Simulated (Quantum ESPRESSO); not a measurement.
## Relaxation of cell and atoms of Ir

The run: relaxation of cell and atoms of Ir (P6₃/mmc, 2 atoms in the cell). Method and program: Kohn-Sham DFT of a periodic cell, PBEsol with D3, GBRV 1.5 PBEsol, no spin polarisation (Quantum ESPRESSO 7.5).

The structure derives from a Materials Project entry.

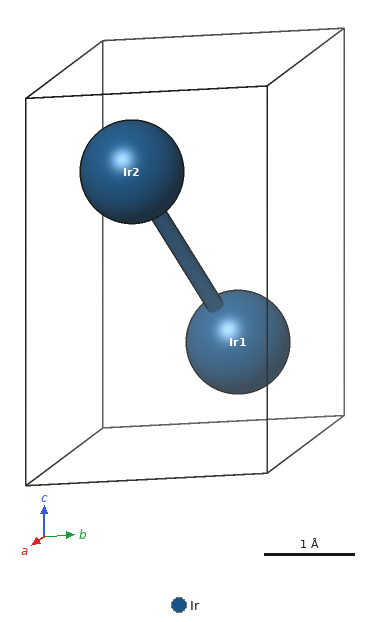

The structure (ball-and-stick view of the cell of the calculation, seen slightly off an axis; atoms are numbered from 1 in the order of the input). An atom can appear more than once, as a periodic image.

The input
```python
import numpy as np
from ase.calculators.espresso import Espresso, EspressoProfile
from ase.io import read

atoms = read('POSCAR')

input_data = {
    'control': {'calculation': 'scf', 'prefix': 'pwscf', 'outdir': './tmp', 'tprnfor': True, 'tstress': True, 'disk_io': 'low'},
    'system': {'ecutwfc': 45.0, 'ecutrho': 360.0, 'nbnd': 22, 'occupations': 'smearing', 'smearing': 'fd', 'degauss': 0.00367493, 'vdw_corr': 'grimme-d3', 'dftd3_version': 3},
    'electrons': {'conv_thr': 4e-10, 'electron_maxstep': 120, 'mixing_beta': 0.5},
}
pseudopotentials = {'Ir': 'ir_pbesol_v1.2.uspp.F.UPF'}
profile = EspressoProfile(command='mpirun -n 2 pw.x -nk 2', pseudo_dir='pseudo')
dft = Espresso(profile=profile, input_data=input_data, pseudopotentials=pseudopotentials, kpts=(11, 11, 6), koffset=(0, 0, 0))
atoms.calc = dft

from ase.optimize import BFGS
from ase.filters import FrechetCellFilter
done = BFGS(FrechetCellFilter(atoms), trajectory='opt.traj').run(fmax=0.02, steps=30)
print('converged', done)
print('cell (A)', np.round(atoms.cell.cellpar(), 5))
print(f'energy {atoms.get_potential_energy():.8f} eV')
print('forces (eV/A)')
print(np.round(atoms.get_forces(), 6))
print('stress (eV/A^3, Voigt)')
print(np.round(atoms.get_stress(), 8))
print(f'Fermi level {dft.get_fermi_level():.4f} eV')
```

File POSCAR
```
Ir
1.0
    2.7513778946      0.0000000000      0.0000000000
   -1.3756889473      2.3827631521      0.0000000000
    0.0000000000      0.0000000000      4.4622900000
Ir
2
Direct
    0.3333333333      0.6666666667      0.2500000000
    0.6666666667      0.3333333333      0.7500000000
```

Hardware: 2 threads of Intel Xeon (Granite Rapids), 192 GiB of memory available, shared host.

Command:
```bash
OMP_NUM_THREADS=1 python run.py
```

The program's output
```
Step          Energy          fmax
BFGS:    0    -4943.979015        1.646921
BFGS:    1    -4944.053127        0.533221
BFGS:    2    -4944.061015        0.054771
BFGS:    3    -4944.061097        0.006514
converged True
cell (A) [  2.7059    2.7059    4.38736  90.       90.      120.     ]
energy -4944.06109662 eV
forces (eV/A)
[[ 0.  0.  0.]
 [-0. -0.  0.]]
stress (eV/A^3, Voigt)
[ 0.00036359  0.00036359 -0.00046826 -0.         -0.          0.        ]
Fermi level 25.3925 eV
```

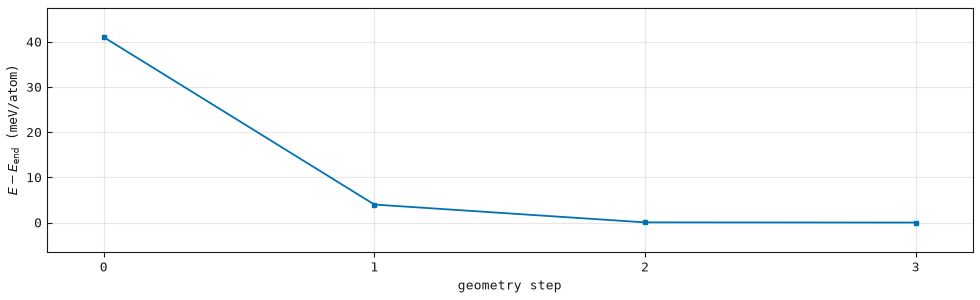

Progress of the relaxation, step by step (steps are counted from 0).

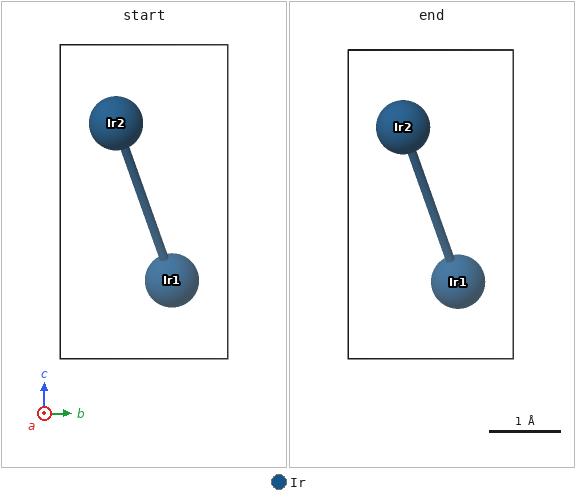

Before (left) and after (right) the relaxation, at one scale (ball-and-stick view of the cell of the calculation, along the a axis). No atom moves by more than 0.005 Å relative to the cell. The volume changes by −4.9 %, with a = b 2.751 → 2.706 Å (−1.7 %), c 4.462 → 4.387 Å (−1.7 %). Among the contacts that change: Ir1–Ir2 2.739 → 2.693 Å, Ir1–Ir1 2.751 → 2.706 Å. The space group stays P6_3/mmc (No. 194). The energy falls by 41.0 meV per atom in 3 geometry steps. All forces vanish by symmetry, so only the cell relaxes. (Atoms are counted from 1 in the order of the input.)

Summary

| quantity | value |
| --- | --- |
| outcome | converged |
| space group (tolerance 0.01 Å) | P6₃/mmc (194) |
| electrons treated | 30 |
| free energy | −4944.0615 eV |
| Fermi energy | 25.392 eV |
| gap on the k-point mesh | none (metallic) |
| pressure | −0.01 GPa |
| final volume | 27.82 Å³ |
| largest force (length of the vector) at the end | under 0.001 eV/Å |
| final cell | a = 2.706 Å, b = 2.706 Å, c = 4.387 Å, α = 90.00°, β = 90.00°, γ = 120.00° |
| wall time | 36 s (CPU time 69 s) |
| peak memory | 0.24 GiB |

Remarks

Further notes kept with the run: negative rho. Spin–orbit coupling is left out, which matters for Ir.
